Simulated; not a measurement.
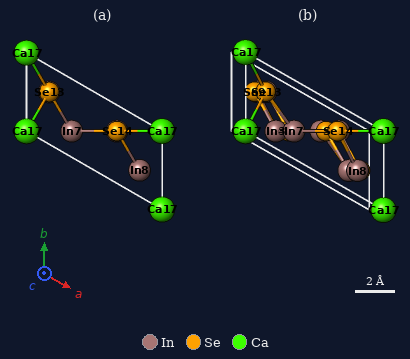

The structure of crystalline CaIn₈Se₈ (set up in P2/m) (coarse preliminary run) before (left) and after (right) a relaxation, at one scale.

Style: ball-and-stick. Shown: the cell of the calculation, along the c axis.

Case: 1 Ca put on empty site 1 of 2 host cells, relaxed.

All numbers below come from DFT PBE+D3(BJ), scalar-relativistic, plane waves, PAW. Set-up: plane-wave cutoff 420 eV; k-point mesh 6 × 6 × 1; occupations gaussian; smearing width 0.1 eV; no spin polarisation; cell and atoms relaxed; force threshold 0.0325 eV/Å; at most 70 steps.

Q: What changed between the two?

A: The run was cut off at its time limit before it had confirmed the relaxation, so the last structure need not be the relaxed one. The largest moves relative to the cell, 0.62 Å, are those of In atoms. Largest moves by element: In 0.62 Å, Se 0.50 Å. Ca stays in place. Cell: a 8.066 → 8.189 Å (+1.5 %), b 4.033 → 4.061 Å (+0.7 %), c 17.030 → 17.485 Å (+2.7 %), β 90.0° → 85.8°, γ 120.0° → 119.7°. Volume +4.9 %. Near-neighbour distances that change, for instance: Se–Se 3.812 → 3.102 Å, In–Se 2.659 → 2.875 Å, In–Se 2.659 → 2.849 Å, In–In 2.793 → 2.951 Å. Among the angles between lasting bonds that change: In–In–Se 118.9° → 147.3°, In–In–Se 118.9° → 91.4°, In–In–Se 118.9° → 106.9°. The space group stays P2/m (No. 10). Over 12 geometry steps the energy falls by 0.738 eV per cell of the calculation. Largest force component: 0.71 eV/Å at the start, 0.021 eV/Å at the end. The pressure goes from 3.05 to −0.11 GPa.

The PBE+D3(BJ) cell relaxation behind this (17 atoms in its input) was stopped at its time limit after 14 min of wall time on 2 threads of Arm Neoverse V1, with a peak memory of 1.7 GiB. Launch command: `dft run input.yaml --threads 2 --pin off --max-ram 5120MiB --backend cpu --events-out ev --progress --plain --runs-dir out`. The machine was shared with other jobs. The program was a development build.
